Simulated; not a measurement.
## Run report: C20H, geometry relaxation (part 1 of 4)

System: C20H (slab, 21 atoms in the cell).
Method: DFT PBE, scalar-relativistic, plane waves, PAW, PAW set soft_1, spin-polarised.

The structure derives from an entry of the Crystallography Open Database. The input holds or restrains some coordinates.

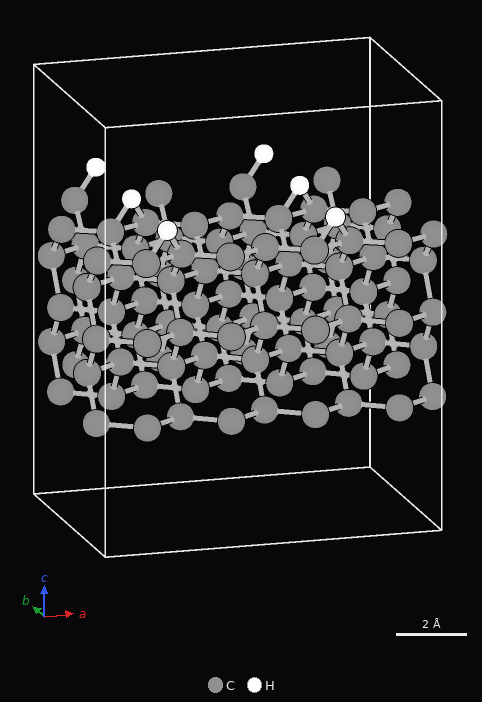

Figure 1. The input geometry (ball-and-stick view of the 2 × 2 repeat of the cell, with the vacuum cut short, seen slightly off an axis). An atom can appear more than once, as a periodic image.

## Results in brief

```tsv
quantity	value
outcome	converged under the restraints of the input
electrons treated	81
free energy	−5018.3278 eV
work function, top face	4.37 eV
work function, bottom face	5.52 eV
Fermi energy	0.901 eV
gap on the k-point mesh	none (metallic)
net moment of the cell	0.24 μB
integrated absolute moment	2.82 μB
final volume	367.63 Å³
work function (upper face)	4.37 eV
largest force (length of the vector) at the end, held atoms and coordinates included	4.189 eV/Å
hardware	2 threads of Arm Neoverse V2, 24 GiB of memory available, shared host
wall time	6.7 min (CPU time 13 min)
peak memory	1.1 GiB
```

## Notes

Warnings of the run: the exchange-correlation potential is rough where the density is thin.

## Input file
```yaml
crystal:
  lattice:
    - [5.0509324483, 0.0, 0.0]
    - [0.0, 3.5715485855, 0.0]
    - [0.0, 0.0, 20.3790412154]
  atoms:
    - { symbol: C, position: [0.25, 0.0, 0.1962800878] }
    - { symbol: C, position: [0.75, 0.0, 0.1962800878] }
    - { symbol: C, position: [0.0, 0.25, 0.1962800878] }
    - { symbol: C, position: [0.5, 0.25, 0.1962800878] }
    - { symbol: C, position: [0.0, 0.5, 0.2582424294] }
    - { symbol: C, position: [0.5, 0.5, 0.2582424294] }
    - { symbol: C, position: [0.25, 0.75, 0.2582424294] }
    - { symbol: C, position: [0.75, 0.75, 0.2582424294] }
    - { symbol: C, position: [0.25, 0.0024640218, 0.3199149169] }
    - { symbol: C, position: [0.75, 0.0024640218, 0.3199149169] }
    - { symbol: C, position: [0.0, 0.2475359782, 0.3199149169] }
    - { symbol: C, position: [0.5, 0.2475359782, 0.3199149169] }
    - { symbol: C, position: [0.0, 0.5097084369, 0.3835991966] }
    - { symbol: C, position: [0.5, 0.5097084369, 0.3835991966] }
    - { symbol: C, position: [0.25, 0.7402915631, 0.3835991966] }
    - { symbol: C, position: [0.75, 0.7402915631, 0.3835991966] }
    - { symbol: C, position: [0.25, 0.0294931925, 0.4356947474] }
    - { symbol: C, position: [0.75, 0.0294931925, 0.4356947474] }
    - { symbol: C, position: [0.0, 0.2205068075, 0.4356947474] }
    - { symbol: C, position: [0.5, 0.2205068075, 0.4356947474] }
    - { symbol: H, position: [0.375, 0.0294931925, 0.4817245338], spin: 1.0 }
basis:
  ecutwfc: 420
kpoints:
  mp_grid: { grid: [5, 8, 1] }
hamiltonian:
  xc: pbe
  pseudopotentials: { kind: paw, paw: { folder: soft_1 } }
scf:
  occupations: { method: gaussian, width: 0.05 }
output:
  forces: true
  eigenvalues: true
  populations: true
  write_density: true
  write_potential: true
  elf: true
  volumetric_format: npy
magnetization:
  spin_polarized: true
relax:
  adjacent_minimum: "off"
  f_tol: 0.025
  max_steps: 16
  constraints:
    - { sites: [0, 1, 2, 3, 4, 5, 6, 7, 8, 9, 10, 11, 12, 13, 14, 15, 16, 17, 18, 19] }
    - { sites: [20], fix: xy }
efield:
  axis: 3
  dipole_correction: true
  ramp_width: 0.04
```

Command:
```bash
dft run input.yaml --threads 2 --pin off --max-ram 6144MiB --backend cpu --events-out ev --progress --plain --runs-dir out
```

## What the program printed
```
Engine: dft, aarch64-unknown-linux-gnu
Pseudopotentials: kind: paw
Pseudopotential: C, paw, valence charge 4, recommended cutoff 420 eV (normal), [file]
Pseudopotential: H, paw, valence charge 1, recommended cutoff 420 eV (normal), [file]
Functional definition: PBE
  parameter kappa = 0.804
  parameter beta = 0.06672455060314922
  exchange = pbe_x(kappa = kappa, mu = beta*pi^2/3)
  correlation = pbe_c(beta = beta)
Crystal: 21 atoms, lattice volume = 367.631 Å³
Basis set: ecut = 420 eV, 7175 PW (Γ), exchange–correlation on 72×48×288 points (8 copies of the dense FFT grid, shifted against one another)
Bands: 62, of which v1, the nominal top of the filled ones, is band 41 counted from 1 (40 counted from 0)
Symmetry: 1 space group operations
k-points: 21 of 40 (time reversal used)
Non-local potential: C, projectors of the file, l = 0: 2, l = 1: 2, l = 2: 1
Non-local potential: H, projectors of the file, l = 0: 2, l = 1: 1
PAW form: soft (Blöchl's): semilocal exchange-correlation on the pseudo side does not see the compensation charge
PAW one-centre angular grid: C, 110 points (default); XC on 64 Gauss nodes
PAW one-centre angular grid: H, 110 points (default); XC on 64 Gauss nodes
Initial density: superposition of atomic densities (neutral atoms: chi_scale 0, normalization atom)
Starting moments: Σ|m| = 1 μB on 1 of 21 sites
Initial wavefunctions: pseudopotential atomic-orbital guess
Functional: x = pbe(κ = 0.804, μ = 0.2195149727645171), c = pbe(β = 0.06672455060314922)
```
